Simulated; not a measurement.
**A series of single points on BN**

System: BN (Amm2, 4 atoms in the cell).
Method: DFT PBE, scalar-relativistic, plane waves, PAW, no spin polarisation.

The 9 runs differ only in the geometry, by a shift of atoms along one path in a fixed cell. The shift s is measured from run 5: N3 moves along the Cartesian direction (−0.87, −0.50, 0.00). The structure derives from an entry of the Crystallography Open Database.

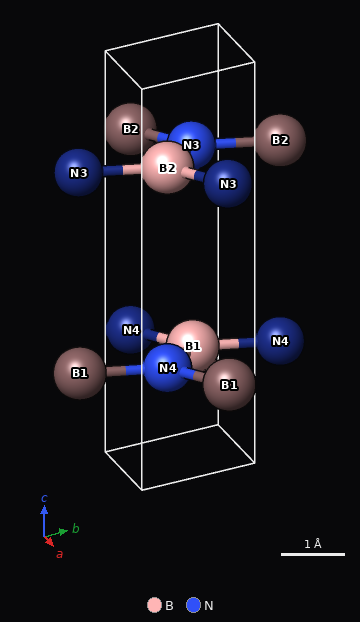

Figure 1. The structure of run 5 (ball-and-stick view of the cell of the calculation, seen slightly off an axis; neighbours outside the cell are drawn fainter; atoms are numbered from 1 in the order of the input). An atom can appear more than once, as a periodic image.

### Input of run 5
```yaml
crystal:
  lattice:
    - [2.5039917043, 0.0, 0.0]
    - [-1.2519958522, 2.1685204268, 0.0]
    - [0.0, 0.0, 6.6612]
  atoms:
    - { symbol: B, position: [0.3333333333, 0.6666666667, 0.25] }
    - { symbol: B, position: [0.6666666667, 0.3333333333, 0.75] }
    - { symbol: "N", position: [0.317977241, 0.6589886205, 0.75] }
    - { symbol: "N", position: [0.6666666667, 0.3333333333, 0.25] }
basis:
  ecutwfc: 420
kpoints:
  mp_grid: { grid: [12, 12, 4] }
hamiltonian:
  xc: pbe
scf:
  occupations: { method: gaussian, width: 0.05 }
output:
  forces: true
  stress: true
  eigenvalues: true
```

Command:
```bash
dft run input.yaml --threads 2 --pin off --max-ram 5120MiB --backend cpu --events-out ev --progress --plain --runs-dir out
```

Run 4 differs from it as follows:
```diff
-    - { symbol: "N", position: [0.317977241, 0.6589886205, 0.75] }
+    - { symbol: "N", position: [0.3256322299, 0.662816115, 0.75] }
```

### Results, with one run withheld

| run | shift s of N3 (Å) | free energy per atom, from the lowest run given (meV) | pressure (GPa) | gap on the mesh (eV) | force along the path (eV/Å) |
| --- | --- | --- | --- | --- | --- |
| 1 | −0.1333 | 41.08 | 5.02 | 4.20 | 3.521 |
| 2 | −0.1000 | 15.96 | 4.11 | 4.24 | 2.488 |
| 3 | −0.0666 | 0.00 | 3.52 | 4.26 | 1.312 |
| 4 | −0.0166 | ? | ? | ? | ? |
| 5 | 0.0000 | 0.40 | 3.54 | 4.23 | −1.456 |
| 6 | 0.0167 | 8.11 | 3.82 | 4.20 | −2.243 |
| 7 | 0.0334 | 19.19 | 4.24 | 4.17 | −3.072 |
| 8 | 0.0500 | 33.72 | 4.77 | 4.13 | −3.938 |
| 9 | 0.0667 | 52.06 | 5.45 | 4.08 | −4.857 |

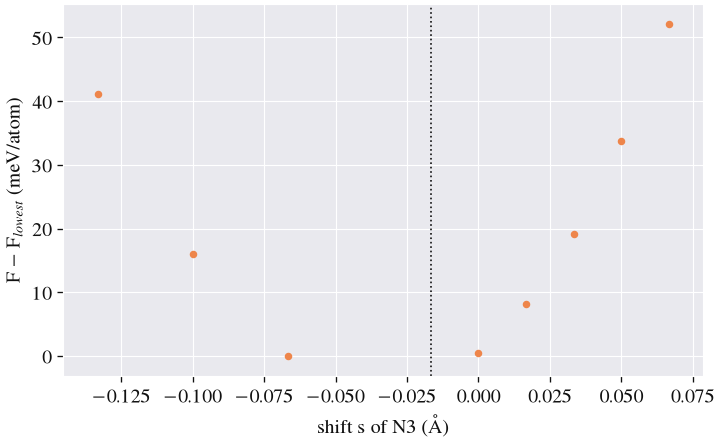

Figure 2. Free energy per atom of the runs given; the dotted line marks run 4.

Fit the runs given and predict run 4.

A cubic polynomial in the coordinate, fitted to the 8 runs given, misses them by at most 0.03 meV per atom. With x = s + 0.0166, it reads F = −4.1286 + 178.45 x + 5492 x² + 5519.5 x³ (meV per atom). At run 4 it gives −4.13 meV per atom, and the run itself gives −4.09. The slope of the fit gives a force −dF/ds of −0.714 eV/Å along the path (summed over the atoms that move), and the printed forces give −0.712 eV/Å. The fit has its minimum at s = −0.0333 Å. The gap on the mesh lies between 4.08 eV (run 9) and 4.26 eV (run 3); run 4 has 4.26 eV. These are gaps of this functional on this mesh, which can miss the band edges; they aren't the measured gap.

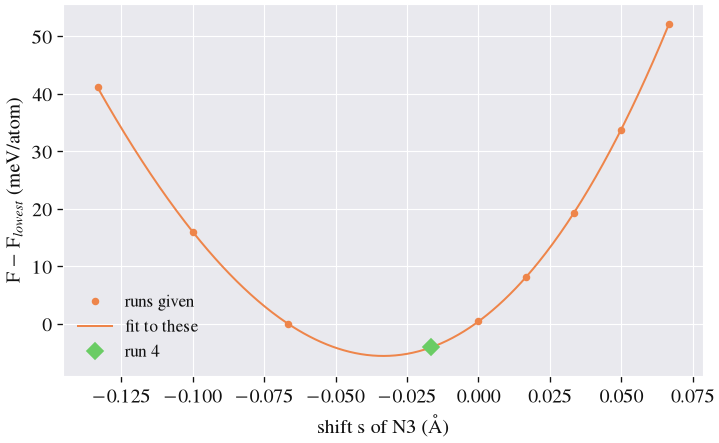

Figure 3. The fit and the withheld run.

### Output, shortened to warnings, some set-up lines, iterations and results (run 4)
```
Basis set: ecut = 420 eV, 713 PW (Γ), exchange–correlation on 36×36×90 points (8 copies of the dense FFT grid, shifted against one another)
Symmetry: 4 space group operations
k-points: 129 of 576 (time reversal used)
Initial density: superposition of atomic densities (neutral atoms: chi_scale 0, normalization atom), corrected by the library's trained network
[...]
SCF iter   1: F=—  HF=-1084.802048 eV  |F-HF|=—  |Δ(HF+E_count)|=         —  Δρ=1.51e-3  dr2=2.21e-4  ethr=1.77e-3  ⟨swp⟩=6.6  Hψ=9514  notcnv=0
SCF iter   2: F=—  HF=-1084.803107 eV  |F-HF|=—  |Δ(HF+E_count)|=   1.06e-3  Δρ=7.54e-4  dr2=4.37e-5  ethr=1.38e-6  ⟨swp⟩=2.2  Hψ=3596  notcnv=0
SCF iter   3: F=—  HF=-1084.803398 eV  |F-HF|=—  |Δ(HF+E_count)|=   2.91e-4  Δρ=3.51e-4  dr2=8.96e-6  ethr=2.73e-7  ⟨swp⟩=2.0  Hψ=2427  notcnv=0
SCF iter   4: F=-1084.803479 eV  HF=-1084.803479 eV  |F-HF|=2.27e-7  |Δ(HF+E_count)|=   8.13e-5  Δρ=1.99e-5  dr2=5.13e-8  ethr=5.60e-8  ⟨swp⟩=2.1  Hψ=2578  notcnv=0
SCF iter   5: F=-1084.803479 eV  HF=-1084.803479 eV  |F-HF|=7.05e-9  |Δ(HF+E_count)|=   2.48e-7  Δρ=4.75e-6  dr2=5.06e-9  ethr=3.21e-10  ⟨swp⟩=2.0  Hψ=2577  notcnv=0
SCF iter   6: F=-1084.803479 eV  HF=-1084.803479 eV  |F-HF|=1.25e-9  |Δ(HF+E_count)|=   9.95e-9  Δρ=2.64e-6  dr2=2.08e-9  ethr=3.16e-11  ⟨swp⟩=2.1  Hψ=5276  notcnv=0
SCF 1 converged in 6 iterations: F = -1084.803479 eV  dr2 = 2.08e-9
SCF converged after 6 iterations
Free energy (F): -1084.803479 eV
Harris-Foulkes:  -1084.803479 eV  (|F-HF|=1.25e-9)
Internal energy: -1084.803479 eV  (E = F + TS)
E sigma→0 (E₀):  -1084.803479 eV
Fermi energy:    6.842860 eV
--- Per-component energies (eV) ---
  E_band       = -38.487575
  E_kinetic    = 366.927571
  E_local      = -696.355193  (includes V_loc(G=0)·N_el)
  E_nonlocal   = 115.670714
  E_hartree    = 224.909351
  E_xc         = -184.453865
  E_vxc        = -228.848705  (∫ρ·V_xc dr)
  E_paw        = -413.649588  (= ΣΔE_a)
  E_vpaw       = -45.700847  (= ΣTr[D̂ρ^β])
  E_aug_tail   = 0.000204  (compensation charges beyond the density's cutoff)
  E_ewald      = -497.852673
  E_smearing   = -0.000000  (= −TS)
  E_closure    = -0.000000  (closes the sum)
  Σ components = -1084.803479   (vs F -1084.803479, Δ=0.00e0)
--- Forces (eV/Å), atoms counted from 1 ---
  atom   1  B     -0.00030327    -0.00017509     0.00000000
  atom   2  B     -0.61518034    -0.35517454     0.00000000
  atom   3  N      0.61631464     0.35582942    -0.00000000
  atom   4  N     -0.00082876    -0.00047848     0.00000000
  max |Σ_I F_I| component: 2.27e-6 eV/Å
--- Stress (GPa, compression-positive) ---
        4.123348       0.834840      -0.000000
        0.834840       3.159358       0.000000
       -0.000000       0.000000       2.839483
  P = ⅓ Tr σ = 3.3741 GPa (33.741 kbar)
```

Run times: 9 timed runs behind this (PBE single point; inputs of 4 atoms) needed 2.5 to 2.6 s of wall time each (median 2.5 s), on 2 threads of Arm Neoverse V2. The hosts were shared, so the times are rough. The program was a development build.
